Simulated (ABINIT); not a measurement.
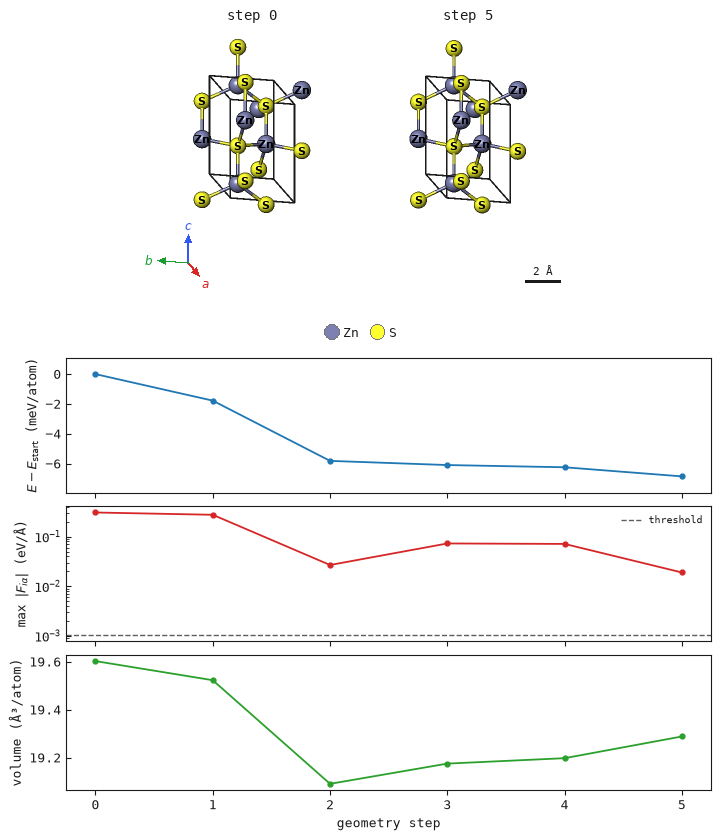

First and last geometry of a relaxation of a crystal of ZnS (set up in P6_3mc), with the history of the run. A ball-and-stick model of the cell of the calculation, seen from a free direction.

The run lets cell and atoms move.

Computed with Kohn-Sham DFT of a periodic cell, PBEsol, PseudoDojo NC SR PBEsol v0.4.1 standard (ABINIT 10.8.3).

Input file:
```
pp_dirpath "./"
pseudos "Zn.upf, S.upf"

acell 3*1.0
rprim
     7.2017462609     0.0000000000     0.0000000000
    -3.6008731305     6.2368952135     0.0000000000
     0.0000000000     0.0000000000    11.7805526609
ntypat 2
znucl 30 16
natom 4
typat 1 1 2 2
chkprim 0
chksymtnons 0
tolsym 1.0e-6
xred
            2/3            1/3            1/2
            1/3            2/3            0.0
            2/3            1/3   0.8850000000
            1/3            2/3   0.3850000000

ecut 42.0
ecutsm 0.5

kptopt 1
ngkpt 6 6 4
nshiftk 1
shiftk 0.0 0.0 0.0

ixc -116133

nband 32
occopt 3
tsmear 0.05 eV

nstep 80
tolvrs 1.0e-12

iomode 3
prteig 0
prtebands 0
prtwf 0
prtden 0

ionmov 2
optcell 2
ntime 50
tolmxf 2.0e-5
dilatmx 1.08
```

Launched with:
```bash
abinit run.abi > log 2>&1
```

What do the curves and the structures tell?

The run was cut off at its time limit before it had confirmed the relaxation, so the last structure need not be the relaxed one. Over 5 geometry steps the energy falls by 6.9 meV per atom. Largest force component: 0.31 eV/Å at the start, 0.019 eV/Å at the end. The pressure goes from −1.33 to −0.29 GPa. The largest moves relative to the cell, 0.030 Å, are those of Zn and S atoms. By element the largest moves are S 0.030 Å, Zn 0.030 Å. The volume changes by −1.6 %, with a = b 3.811 → 3.791 Å (−0.5 %), c 6.234 → 6.198 Å (−0.6 %). Near-neighbour distances that change, for instance: S–Zn 2.400 → 2.327 Å, S–Zn 2.314 → 2.321 Å. The space group stays P6_3mc (No. 186).

Timing: the PBEsol cell relaxation behind this (4 atoms in its input) was stopped at its time limit after 25 min of wall time on one thread of Intel Xeon Platinum 8488C (Sapphire Rapids). The host was shared with other jobs, which can slow a run.
